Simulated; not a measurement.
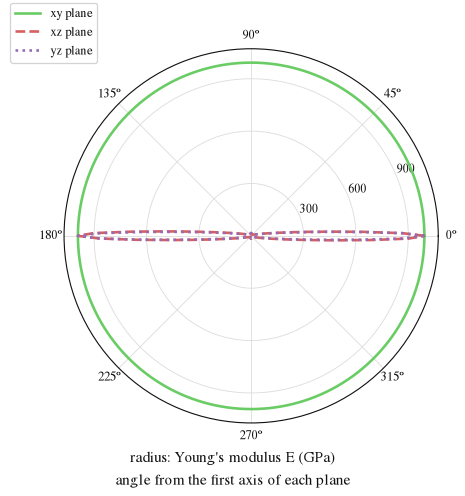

Plotted: Young's modulus as a function of direction in the xy, xz and yz planes.

Calculation: plane-wave DFT, no spin polarisation; elastic constants in Voigt order on the axes of the given cell. Level: PBEsol.

### For which of these solids was it computed?
A. SnTe, Fm-3m (No. 225), 31.3 Å³/atom
B. MgS, F-43m (No. 216), 22.7 Å³/atom
C. C, C2/m (No. 12), 9.2 Å³/atom

C, C: E along x, y, z: 993, 992, 16.3 GPa. The others give: SnTe, E along x, y, z: 122, 122, 122 GPa; MgS, E along x, y, z: 27.9, 27.9, 27.9 GPa.

Run times: 3 timed runs behind this (PBEsol elastic-constant) took 6.4 to 20 s of wall time each, on 2 threads of Arm Neoverse V1 or Intel Xeon 6975P-C (Granite Rapids). Shared hosts; development build.
